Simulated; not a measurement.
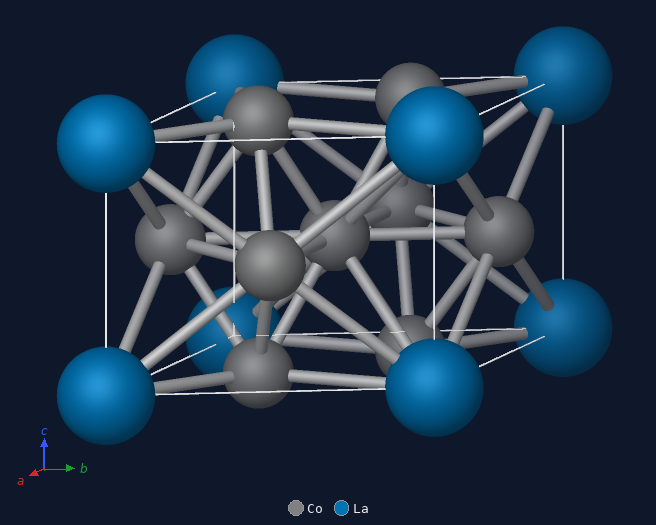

Crystal structure, ball-and-stick style, seen slightly off an axis. The conventional unit cell is outlined; an atom on or near a face, edge or corner is repeated at each equivalent position. Cell: a = 5.09 Å, b = 5.09 Å, c = 3.96 Å, α = 90.00°, β = 90.00°, γ = 120.00°.

The structure is a structure as deposited in the Crystallography Open Database, scaled to 99.1 % of the listed volume; no relaxation was done. It was the input of a calculation with the program.

What is this?

Answer. The structure is one of LaCo₅. The symmetry is that of P6/mmm (No. 191), on a primitive hexagonal lattice. Its structure type: CaCu₅ type. Cell content 1 La, 5 Co; Z = 1. About every La there are 18 Co at about 2.9 to 3.2 Å. The bonds build a three-dimensional framework.

Computational set-up: DFT, PAW plane waves, LDA, plane waves up to 420 eV, k-points on a 5×5×5 grid, Fermi-Dirac smearing of 0.1 eV, spinor wavefunctions.

Which atoms carry magnetic moments in this run, and how do they order?

Answer. The state reached is ferromagnetic. Sizes: Co 1.4 μB; net moment 6.8 μB in the run's cell of 6 atoms.

Predict the gap.

Answer. No gap: in this calculation bands cross the Fermi level.

List the Bader charges.

Answer. La +1.31 e; Co -0.26 e.

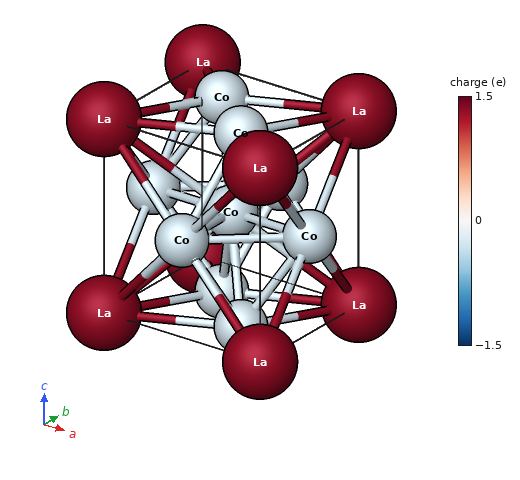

The atoms coloured by those charges. The run's cell of 6 atoms is drawn.

Is this the optimised geometry for these settings?

Answer. No. All forces vanish to within 0.01 eV/Å. The pressure is -14.1 GPa, so the cell would contract.

Run time: the run behind this (6 atoms in its input) took 4.5 min of wall time on 2 threads (processor not recorded). The program was a development build.
